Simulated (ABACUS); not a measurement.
# Run report: TlCl, band-structure run (part 1 of 2)

TlCl (2 atoms in the cell), computed with Kohn-Sham DFT of a periodic cell, PBE, PseudoDojo NC SR 0.4.1 PBE standard, no spin polarisation (ABACUS 3.10.1).

The structure derives from an entry of the Crystallography Open Database.

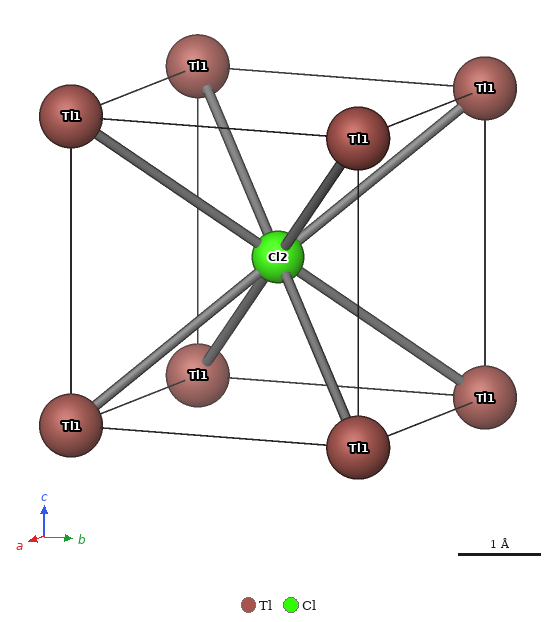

Figure 1. The structure as given in the input (ball-and-stick view of the cell of the calculation, seen slightly off an axis; atoms are numbered from 1 in the order of the input). Near neighbours in the crystal (not all of them lie inside the picture): Tl has 8 Cl at 3.32 Å; Cl has 8 Tl at 3.32 Å.

**Key numbers**

- outcome: converged
- space group (tolerance 0.01 Å): Pm-3m (221)
- electrons treated: 20
- free energy: −2102.8071 eV
- Fermi energy of the self-consistent step: 6.491 eV
- gap on the k-point mesh: 2.09 eV
- pressure: 1.41 GPa
- largest force (length of the vector): under 0.001 eV/Å
- hardware: 4 threads of AMD EPYC (Zen 5), 16 GiB of memory available, shared host

**Remarks**

Points of doubt noted for this run: home made orbitals. Spin–orbit coupling is left out, which matters for Tl.

**The input**
```
INPUT_PARAMETERS
suffix              TlCl
calculation         scf
basis_type          lcao
pseudo_dir          ./
orbital_dir         ./
symmetry            1
dft_functional      pbe
ecutwfc             100
pseudo_rcut         10
nspin               1
nbands              20
ks_solver           genelpa
smearing_method     fd
smearing_sigma      0.00367493
scf_thr             1e-07
scf_nmax            100
mixing_type         broyden
mixing_beta         0.7
cal_force           1
cal_stress          1
out_mul             1
out_chg             1
out_pot             2
out_elf             1
```

**File STRU**
```
ATOMIC_SPECIES
Tl 204.3800 Tl.upf
Cl 35.4500 Cl.upf

NUMERICAL_ORBITAL
Tl_confined-atom_8au_3s3p3d1f.orb
Cl_confined-atom_7au_3s3p2d1f.orb

LATTICE_CONSTANT
1.8897261246

LATTICE_VECTORS
3.8340000000 0.0000000000 0.0000000000
0.0000000000 3.8340000000 0.0000000000
0.0000000000 0.0000000000 3.8340000000

ATOMIC_POSITIONS
Direct

Tl
0.0
1
0.0000000000 0.0000000000 0.0000000000 1 1 1

Cl
0.0
1
0.5000000000 0.5000000000 0.5000000000 1 1 1
```

**File KPT**
```
K_POINTS
0
Gamma
6 6 6 0 0 0
```

Run as:
```bash
OMP_NUM_THREADS=1 mpirun -np 4 abacus > log
```

**The program's output**
```
ABACUS v3.10.1

               Atomic-orbital Based Ab-initio Computation at UStc

 ------------------------------------------------------------------------------------

 READING GENERAL INFORMATION
                           global_out_dir = OUT.TlCl/
                           global_in_card = INPUT
                               pseudo_dir = ./
                              orbital_dir = ./
                                    DSIZE = 4
                                    GSIZE = 1

 READING UNITCELL INFORMATION
                                    ntype = 2
                  lattice constant (Bohr) = 1.88973
              lattice constant (Angstrom) = 1

 READING ATOM TYPE 1
                               atom label = Tl
                      L=0, number of zeta = 3
                      L=1, number of zeta = 3
                      L=2, number of zeta = 3
                      L=3, number of zeta = 1
             number of atom for this type = 1

 READING ATOM TYPE 2
                               atom label = Cl
                      L=0, number of zeta = 3
                      L=1, number of zeta = 3
                      L=2, number of zeta = 2
                      L=3, number of zeta = 1
             number of atom for this type = 1

                        TOTAL ATOM NUMBER = 2
DIRECT COORDINATES
    atom                   x                   y                   z     mag                  vx                  vy                  vz
taud_Tl1            0.0000000000        0.0000000000        0.0000000000  0.0000        0.0000000000        0.0000000000        0.0000000000
taud_Cl1            0.5000000000        0.5000000000        0.5000000000  0.0000        0.0000000000        0.0000000000        0.0000000000

                          Volume (Bohr^3) = 380.323
                             Volume (A^3) = 56.358

 Lattice vectors: (Cartesian coordinate: in unit of a_0)
               +3.834                  +0                  +0
                   +0              +3.834                  +0
                   +0                  +0              +3.834
 Reciprocal vectors: (Cartesian coordinate: in unit of 2 pi/a_0)
            +0.260824                  -0                  +0
                   -0           +0.260824                  -0
                   +0                  -0           +0.260824
 The esolver type has been set to : ksdft_lcao

                PAO radial cut off (Bohr) = 10

 Read in pseudopotential file is Tl.upf
                     pseudopotential type = NC
          exchange-correlation functional = PBE
                 nonlocal core correction = 1
                        valence electrons = 13
                                     lmax = 2
                           number of zeta = 3
                     number of projectors = 6
                           L of projector = 0
                           L of projector = 0
                           L of projector = 1
                           L of projector = 1
                           L of projector = 2
                           L of projector = 2
                PAO radial cut off (Bohr) = 10

 Read in pseudopotential file is Cl.upf
                     pseudopotential type = NC
          exchange-correlation functional = PBE
                 nonlocal core correction = 1
                        valence electrons = 7
                                     lmax = 2
                           number of zeta = 2
                     number of projectors = 6
                           L of projector = 0
                           L of projector = 0
                           L of projector = 1
                           L of projector = 1
                           L of projector = 2
                           L of projector = 2
     initial pseudo atomic orbital number = 13

 SETUP THE ELECTRONS NUMBER
            electron number of element Tl = 13
      total electron number of element Tl = 13
            electron number of element Cl = 7
      total electron number of element Cl = 7
            AUTOSET number of electrons:  = 20
                           occupied bands = 10
                                   NLOCAL = 63
                                   NBANDS = 20
                                   NBANDS = 20
                                   NLOCAL = 63

%%%%%%%%%%%%%%%%%%%%%%%%%%%%%%%%%%%%%%%%%%%%%%%%%%%%%%%%%%%%%%%%%%%%%%%%%%%%%%%%%%%%%%%%%%%%%%%%%%%%%%%%%%
 Warning: the number of valence electrons in pseudopotential > 3 for Tl: [Xe] 4f14 5d10 6s2 6p1
 Pseudopotentials with additional electrons can yield (more) accurate outcomes, but may be less efficient.
 If you're confident that your chosen pseudopotential is appropriate, you can safely ignore this warning.
%%%%%%%%%%%%%%%%%%%%%%%%%%%%%%%%%%%%%%%%%%%%%%%%%%%%%%%%%%%%%%%%%%%%%%%%%%%%%%%%%%%%%%%%%%%%%%%%%%%%%%%%%%

 SETUP THE PLANE WAVE BASIS
 energy cutoff for charge/potential (unit:Ry) = 400
            fft grid for charge/potential = [ 48, 48, 48 ]
                        fft grid division = [ 4, 4, 4 ]
        big fft grid for charge/potential = [ 12, 12, 12 ]
                                     nbxx = 432
                                     nrxx = 27648

 SETUP PLANE WAVES FOR CHARGE/POTENTIAL
                    number of plane waves = 51435
                         number of sticks = 1669

 PARALLEL PW FOR CHARGE/POTENTIAL
     PROC   COLUMNS(POT)             PW
        1            418          12860
        2            418          12860
        3            416          12858
        4            417          12857
 --------------- sum -------------------
        4           1669          51435
                            number of |g| = 439
                                  max |g| = 36.1235
                                  min |g| = 0.0680293

----------- Double Check Mixing Parameters Begin ------------
mixing_type: broyden
mixing_beta: 0.7
mixing_gg0: 1
mixing_gg0_min: 0.1
mixing_ndim: 8
----------- Double Check Mixing Parameters End ------------

 LATTICE VECTORS: (CARTESIAN COORDINATE: IN UNIT OF A0)
               +3.834                  +0                  +0
                   +0              +3.834                  +0
                   +0                  +0              +3.834
                       right hand lattice = 1
                                   NORM_A = 3.834
                                   NORM_B = 3.834
                                   NORM_C = 3.834
                           ALPHA (DEGREE) = 90
                           BETA  (DEGREE) = 90
                           GAMMA (DEGREE) = 90

 The lattice vectors have been changed (STRU_SIMPLE.cif)

(for optimal symmetric configuration:)
                             BRAVAIS TYPE = 1
                     BRAVAIS LATTICE NAME = 01. Cubic P (simple)
                                    ibrav = 1
                                    IBRAV = 1
                                  BRAVAIS = SIMPLE CUBIC
                       LATTICE CONSTANT A = 3.834
Original cell was already a primitive cell.
                        ROTATION MATRICES = 48
              PURE POINT GROUP OPERATIONS = 48
                   SPACE GROUP OPERATIONS = 48
                              POINT GROUP = O_h
               POINT GROUP IN SPACE GROUP = O_h

 SETUP K-POINTS
                                    nspin = 1
                   Input type of k points = Monkhorst-Pack(Gamma)
                                   nkstot = 216
                       right hand lattice = 1
(for reciprocal lattice: )
                             BRAVAIS TYPE = 1
                     BRAVAIS LATTICE NAME = 01. Cubic P (simple)
                                    ibrav = 1
                       right hand lattice = 1
(for k-lattice: )
                             BRAVAIS TYPE = 1
                     BRAVAIS LATTICE NAME = 01. Cubic P (simple)
                                    ibrav = 1
                       right hand lattice = 1
                        ROTATION MATRICES = 48
                               nkstot_ibz = 20
K-POINTS REDUCTION ACCORDING TO SYMMETRY
     IBZ    DIRECT_X    DIRECT_Y    DIRECT_Z  WEIGHT  ibz2bz
       1  0.00000000  0.00000000  0.00000000  0.0046       0
       2  0.16666667  0.00000000  0.00000000  0.0278       1
       3  0.33333333  0.00000000  0.00000000  0.0278       2
       4  0.50000000  0.00000000  0.00000000  0.0139       3
       5  0.16666667  0.16666667  0.00000000  0.0556       7
       6  0.33333333  0.16666667  0.00000000  0.1111       8
       7  0.50000000  0.16666667  0.00000000  0.0556       9
       8  0.33333333  0.33333333  0.00000000  0.0556      14
       9  0.50000000  0.33333333  0.00000000  0.0556      15
      10  0.50000000  0.50000000  0.00000000  0.0139      21
      11  0.16666667  0.16666667  0.16666667  0.0370      43
      12  0.33333333  0.16666667  0.16666667  0.1111      44
      13  0.50000000  0.16666667  0.16666667  0.0556      45
      14  0.33333333  0.33333333  0.16666667  0.1111      50
      15  0.50000000  0.33333333  0.16666667  0.1111      51
      16  0.50000000  0.50000000  0.16666667  0.0278      57
      17  0.33333333  0.33333333  0.33333333  0.0370      86
      18  0.50000000  0.33333333  0.33333333  0.0556      87
      19  0.50000000  0.50000000  0.33333333  0.0278      93
      20  0.50000000  0.50000000  0.50000000  0.0046     129

                               nkstot now = 20
[... K-POINTS DIRECT COORDINATES: 20 rows ...]

           k-point number in this process = 20
       minimum distributed K point number = 20
[... stars of the k points ...]

[... K-POINTS CARTESIAN COORDINATES: 20 rows ...]

[... K-POINTS DIRECT COORDINATES: 20 rows ...]

 SETUP PLANE WAVES FOR WAVE FUNCTIONS
     energy cutoff for wavefunc (unit:Ry) = 100
              fft grid for wave functions = [ 48, 48, 48 ]
                    number of plane waves = 8025
                         number of sticks = 489

 PARALLEL PW FOR WAVE FUNCTIONS
     PROC   COLUMNS(POT)             PW
        1            121           2007
        2            124           2006
        3            122           2006
        4            122           2006
 --------------- sum -------------------
        4            489           8025

 SET NONLOCAL PSEUDOPOTENTIAL PROJECTORS
 SET NONLOCAL PSEUDOPOTENTIAL PROJECTORS
 max number of nonlocal projetors among all species is 6

 -------------------------------------------
 SELF-CONSISTENT
 -------------------------------------------

 SETUP SEARCHING RADIUS FOR PROGRAM TO SEARCH ADJACENT ATOMS
                  longest orb rcut (Bohr) = 8
   longest nonlocal projector rcut (Bohr) = 2.62
                     search radius (Bohr) = 21.2
              searching radius is (Bohr)) = 21.2
         searching radius unit is (Bohr)) = 1.89
                         PeriodicBoundary = 1
                        Radius(unit:lat0) = 11.2
                                   glayer = [ 4, 4, 4 ]
                             glayer_minus = [ 3, 3, 3 ]

Find the coordinate range of the input atom(unit:lat0).
                                  min_tau = [ -11.5, -11.5, -11.5 ]
                                  max_tau = [ 13.4, 13.4, 13.4 ]
                                BoxNumber = [ 7, 7, 7 ]

 SETUP EXTENDED REAL SPACE GRID FOR GRID INTEGRATION
                          real space grid = [ 48, 48, 48 ]
                 big cell numbers in grid = [ 12, 12, 12 ]
             meshcell numbers in big cell = [ 4, 4, 4 ]
                        extended fft grid = [ 14, 14, 14 ]
                dimension of extened grid = [ 41, 41, 41 ]
                            UnitCellTotal = 125
              Atom number in sub-FFT-grid = 2
    Local orbitals number in sub-FFT-grid = 63
                                ParaV.nnr = 62862
                                 init_chg = atomic

 LCAO ALGORITHM --------------- ION=   1  ELEC=   1--------------------------------

 Density error is 0.0521069353746
----------------------------------------------------------
     Energy           Rydberg                 eV
----------------------------------------------------------
 E_KohnSham     -154.5279340969      -2102.4604038862
 E_Harris       -154.7013714497      -2104.8201401298
 E_Fermi        0.4665166054         6.3472840456
----------------------------------------------------------

 LCAO ALGORITHM --------------- ION=   1  ELEC=   2--------------------------------

 Density error is 0.0240279494075
----------------------------------------------------------
     Energy           Rydberg                 eV
----------------------------------------------------------
 E_KohnSham     -154.5519936376      -2102.7877507308
 E_Harris       -154.6585715497      -2104.2378176162
 E_Fermi        0.4815874789         6.5523337983
----------------------------------------------------------

 LCAO ALGORITHM --------------- ION=   1  ELEC=   3--------------------------------

 Density error is 0.0101630410949
----------------------------------------------------------
     Energy           Rydberg                 eV
----------------------------------------------------------
 E_KohnSham     -154.5533853495      -2102.8066859431
 E_Harris       -154.5885251815      -2103.2847878855
 E_Fermi        0.4779027192         6.5022000712
----------------------------------------------------------

 LCAO ALGORITHM --------------- ION=   1  ELEC=   4--------------------------------

 Density error is 0.000841537401643
----------------------------------------------------------
     Energy           Rydberg                 eV
----------------------------------------------------------
 E_KohnSham     -154.5534103527      -2102.8070261293
 E_Harris       -154.5508270722      -2102.7718787940
 E_Fermi        0.4778813050         6.5019087152
----------------------------------------------------------

 LCAO ALGORITHM --------------- ION=   1  ELEC=   5--------------------------------

 Density error is 0.000259972965308
----------------------------------------------------------
     Energy           Rydberg                 eV
----------------------------------------------------------
 E_KohnSham     -154.5534143289      -2102.8070802282
 E_Harris       -154.5529367654      -2102.8005826426
 E_Fermi        0.4768045942         6.4872593137
```
